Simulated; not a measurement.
The coordinates of a crystal:

```xyz
8
Lattice="2.9218 0.0000 0.0000 -1.4609 2.5303 0.0000 0.0000 0.0000 10.4510" Properties=species:S:1:pos:R:3 pbc="T T T"
Li    0.0000    0.0000    0.0000
Li    0.0000    0.0000    5.2255
Nb    0.0000    1.6869    7.8383
Nb    1.4609    0.8434    2.6128
O     0.0000    1.6869    1.2732
O     0.0000    1.6869    3.9523
O     1.4609    0.8434    6.4987
O     1.4609    0.8434    9.1778
```

Q: What would a drawing of this structure show?

A: The formula is LiNbO$_{2}$. It is primitive hexagonal, space group P6_3/mmc (No. 194). Content of the cell: 2 Li, 2 Nb, 4 O (Z = 2). Each Li atom is coordinated by six O in an octahedral arrangement at 2.11 Å. About every Nb there are six Nb and six O (2.92 Å to Nb, 2.15 Å to O). O sits among three Li and three Nb in an octahedral arrangement (2.11 Å to Li, 2.15 Å to Nb). With all bonds counted the structure is a three-dimensional framework. Leaving out the bonds to Li, what remains is NbO2 layers parallel to (001).

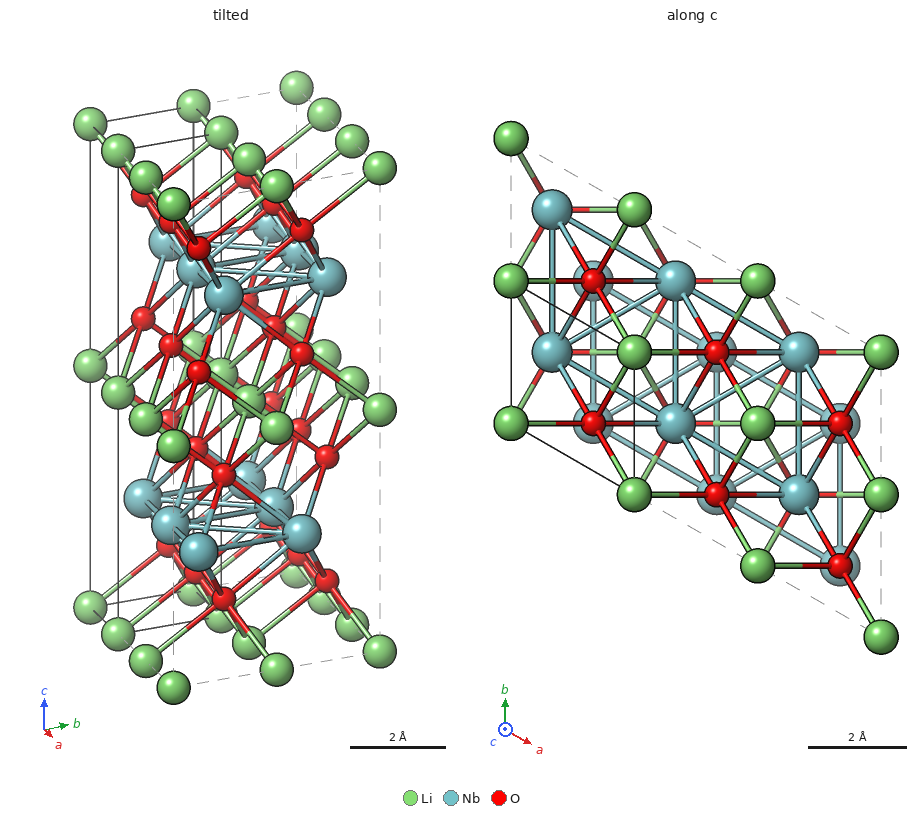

Ball-and-stick representation of a periodic structure, projected slightly off an axis and along the c axis. The structure is repeated 3×2×1 times; solid lines mark one conventional unit cell. Colours: lithium green, niobium teal, oxygen red.

Its origin is a structure listed in the Materials Project. Earlier steps of the study may have refined or changed the cell and positions. It went into a calculation with the program.

The PBE single point behind this (8 atoms in its input) needed 4.4 s of wall time on one thread of Intel Xeon Platinum 8488C (Sapphire Rapids), with a peak memory of 0.48 GiB. Command: `dft run input.yaml --threads 1 --pin off --max-ram 2048MiB --backend cpu --events-out ev --progress --plain --runs-dir out`. The host was shared with other jobs. The program was a development build.
